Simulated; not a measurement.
# SnO: 6 runs along one coordinate

System: SnO (Cmce, 8 atoms in the cell).
Method: DFT PBEsol, scalar-relativistic, plane waves, PAW, no spin polarisation.

The 6 runs differ only in the geometry, by a strain of the cell at fixed fractional positions. Against run 3, the strain is εxx = −0.98 η and εyy = η. The structure derives from an entry of the Crystallography Open Database.

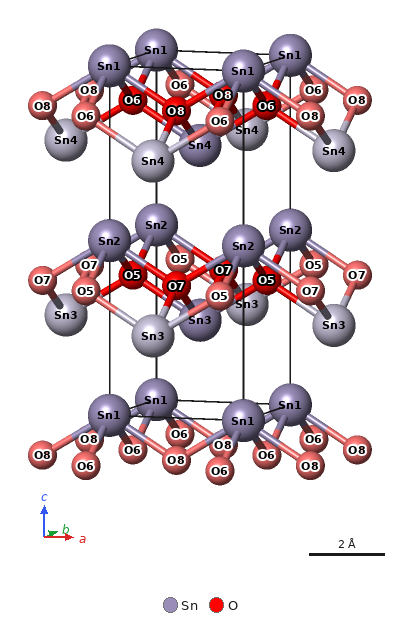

Figure 1. The structure of run 3 (ball-and-stick view of the cell of the calculation, seen slightly off an axis; neighbours outside the cell are drawn fainter; atoms are numbered from 1 in the order of the input). An atom can appear more than once, as a periodic image.

## Input of run 3
```yaml
crystal:
  lattice:
    - [2.7173599051, -2.663570999, 0.0]
    - [2.7173599051, 2.663570999, 0.0]
    - [0.0, 0.0, 9.494820014]
  atoms:
    - { symbol: Sn, position: [0.9991897041, 0.0008102959, 0.9998622097] }
    - { symbol: Sn, position: [0.0008102959, 0.9991897041, 0.4998622097] }
    - { symbol: Sn, position: [0.5008102959, 0.4991897041, 0.2571377902] }
    - { symbol: Sn, position: [0.4991897041, 0.5008102959, 0.7571377902] }
    - { symbol: O, position: [0.0007797023, 0.4992202976, 0.3785] }
    - { symbol: O, position: [0.9992202976, 0.5007797024, 0.8785] }
    - { symbol: O, position: [0.5007797024, 0.9992202976, 0.3785] }
    - { symbol: O, position: [0.4992202976, 0.0007797023, 0.8785] }
basis:
  ecutwfc: 420
kpoints:
  mp_grid: { grid: [10, 10, 4] }
hamiltonian:
  xc: pbesol
scf:
  occupations: { method: gaussian, width: 0.15 }
output:
  forces: true
  stress: true
  eigenvalues: true
```

Command:
```bash
dft run input.yaml --threads 2 --pin off --max-ram 5120MiB --backend cpu --events-out ev --progress --plain --runs-dir out
```

Lattice vectors (Å) and fractional positions of run 3:
```
   2.717360   -2.663571    0.000000
   2.717360    2.663571    0.000000
   0.000000    0.000000    9.494820
Sn  0.999190  0.000810  0.999862
Sn  0.000810  0.999190  0.499862
Sn  0.500810  0.499190  0.257138
Sn  0.499190  0.500810  0.757138
O   0.000780  0.499220  0.378500
O   0.999220  0.500780  0.878500
O   0.500780  0.999220  0.378500
O   0.499220  0.000780  0.878500
```

Run 2 differs from it as follows:
```diff
-    - [2.7173599051, -2.663570999, 0.0]
-    - [2.7173599051, 2.663570999, 0.0]
+    - [2.7308121819, -2.6501186203, 0.0]
+    - [2.7308121819, 2.6501186203, 0.0]
```

## Results, with one run withheld

```csv
run,strain parameter η (%),"free energy per atom, from the lowest run given (meV)",pressure (GPa)
1,−1.0101,5.49,0.10
2,−0.5051,?,?
3,0.0000,0.00,0.03
4,2.0202,0.00,0.03
5,2.5253,2.29,0.06
6,3.0303,5.50,0.10
```

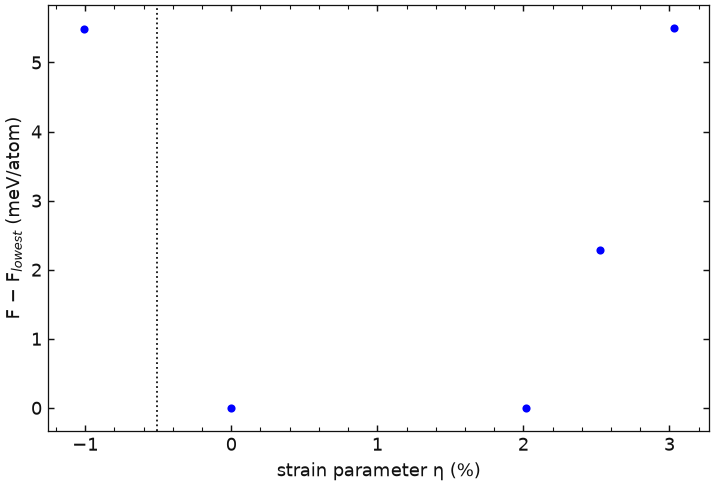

Figure 2. Free energy per atom of the runs given; the dotted line marks run 2.

Fit the runs given and predict run 2.

A cubic polynomial in the coordinate, fitted to the 5 runs given, misses them by under 0.01 meV per atom. With x = η − 1.3131, it reads F = −1.6675 + 1.0869 x + 1.7961 x² + 0.00090619 x³ (meV per atom). At run 2 it gives 2.29 meV per atom, and the run itself gives 2.28. The fit has its minimum at η = 1.0105 %.

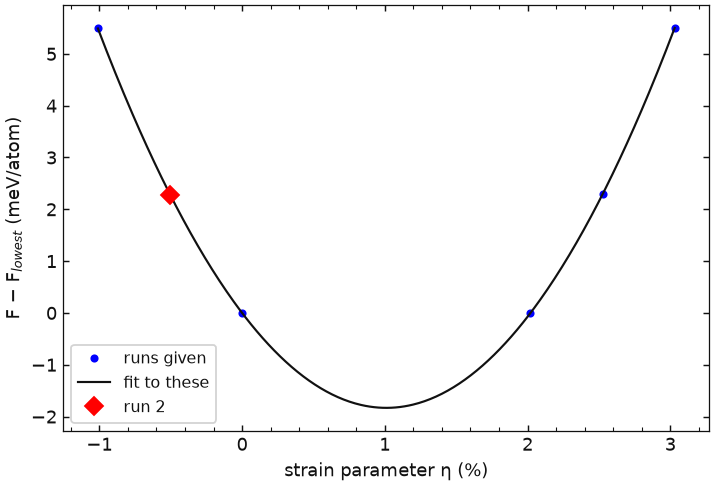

Figure 3. The fit and the withheld run.

## Output, shortened to warnings, some set-up lines, iterations and results (run 2)
```
Basis set: ecut = 420 eV, 2683 PW (Γ), exchange–correlation on 54×54×128 points (8 copies of the dense FFT grid, shifted against one another)
Symmetry: 8 space group operations
k-points: 93 of 400
Initial density: superposition of atomic densities (neutral atoms: chi_scale 0, normalization atom), corrected by the library's trained network
[...]
SCF iter   1: F=—  HF=-26042.862826 eV  |F-HF|=—  |Δ(HF+E_count)|=         —  Δρ=1.41e-2  dr2=2.28e-1  ethr=1.77e-3  ⟨swp⟩=6.2  Hψ=17193  notcnv=0
SCF iter   2: F=—  HF=-26042.994450 eV  |F-HF|=—  |Δ(HF+E_count)|=   1.32e-1  Δρ=2.54e-2  dr2=7.79e-1  ethr=2.85e-4  ⟨swp⟩=2.0  Hψ=9408  notcnv=0  defer=264  recentre
SCF iter   3: F=—  HF=-26042.810465 eV  |F-HF|=—  |Δ(HF+E_count)|=   1.84e-1  Δρ=1.31e-3  dr2=2.75e-3  ethr=2.85e-4  ⟨swp⟩=2.0  Hψ=6539  notcnv=0  defer=264
SCF iter   4: F=—  HF=-26042.810486 eV  |F-HF|=—  |Δ(HF+E_count)|=   2.17e-5  Δρ=5.35e-4  dr2=3.97e-4  ethr=3.44e-6  ⟨swp⟩=2.0  Hψ=8909  notcnv=0  defer=142
SCF iter   5: F=—  HF=-26042.810395 eV  |F-HF|=—  |Δ(HF+E_count)|=   9.09e-5  Δρ=1.56e-4  dr2=7.68e-5  ethr=4.96e-7  ⟨swp⟩=2.0  Hψ=7915  notcnv=0  defer=142
SCF iter   6: F=—  HF=-26042.810373 eV  |F-HF|=—  |Δ(HF+E_count)|=   2.24e-5  Δρ=6.02e-5  dr2=1.41e-5  ethr=9.61e-8  ⟨swp⟩=2.9  Hψ=7888  notcnv=0  defer=136
SCF iter   7: F=—  HF=-26042.810373 eV  |F-HF|=—  |Δ(HF+E_count)|=   8.41e-8  Δρ=2.61e-5  dr2=1.73e-6  ethr=1.76e-8  ⟨swp⟩=2.0  Hψ=5503  notcnv=0  defer=136
SCF iter   8: F=-26042.810373 eV  HF=-26042.810373 eV  |F-HF|=2.47e-8  |Δ(HF+E_count)|=   7.86e-8  Δρ=4.83e-6  dr2=4.38e-8  ethr=1.25e-10  ⟨swp⟩=9.3  Hψ=22351  notcnv=0
SCF 1 converged in 8 iterations: F = -26042.810373 eV  dr2 = 4.38e-8
SCF converged after 8 iterations
Free energy (F): -26042.810373 eV
Harris-Foulkes:  -26042.810373 eV  (|F-HF|=2.47e-8)
Internal energy: -26042.807008 eV  (E = F + TS)
E sigma→0 (E₀):  -26042.808690 eV
Entropy (-TS):   -0.003365 eV (-0.421 meV/atom)
Fermi energy:    10.178486 eV
--- Per-component energies (eV) ---
  E_band       = -357.273144
  E_kinetic    = 1447.567073
  E_local      = -5176.272285  (includes V_loc(G=0)·N_el)
  E_nonlocal   = 72.725917
  E_hartree    = 2811.319500
  E_xc         = -1808.776605
  E_vxc        = -762.023967  (∫ρ·V_xc dr)
  E_paw        = -16870.343096  (= ΣΔE_a)
  E_vpaw       = -1561.921594  (= ΣTr[D̂ρ^β])
  E_aug_tail   = 0.009589  (compensation charges beyond the density's cutoff)
  E_ewald      = -6520.317612
  E_core_change = 1.280511  (= ΣΔE_core)
  E_smearing   = -0.003365  (= −TS)
  E_closure    = -0.000000  (closes the sum)
  Σ components = -26042.810373   (vs F -26042.810373, Δ=0.00e0)
--- Forces (eV/Å), atoms counted from 1 ---
  atom   1  Sn     0.00000000    -0.00408062     0.00510872
  atom   2  Sn     0.00000000     0.00408062     0.00510872
  atom   3  Sn     0.00000000     0.00408062    -0.00510872
  atom   4  Sn    -0.00000000    -0.00408062    -0.00510872
  atom   5  O     -0.00000000     0.00165408     0.00000000
  atom   6  O      0.00000000    -0.00165408     0.00000000
  atom   7  O     -0.00000000     0.00165408     0.00000000
  atom   8  O      0.00000000    -0.00165408     0.00000000
  max |Σ_I F_I| component: 8.67e-19 eV/Å
--- Stress (GPa, compression-positive) ---
       -2.497549       0.000000       0.000000
        0.000000       2.633400      -0.000000
        0.000000      -0.000000       0.039543
  P = ⅓ Tr σ = 0.0585 GPa (0.585 kbar)
```

Time and hardware: 6 timed runs behind this (PBEsol single point; inputs of 8 atoms) took 42 to 48 s of wall time each (median 44 s), on 2 threads of AMD EPYC (Zen 3). The hosts were shared, and the program was a development build.
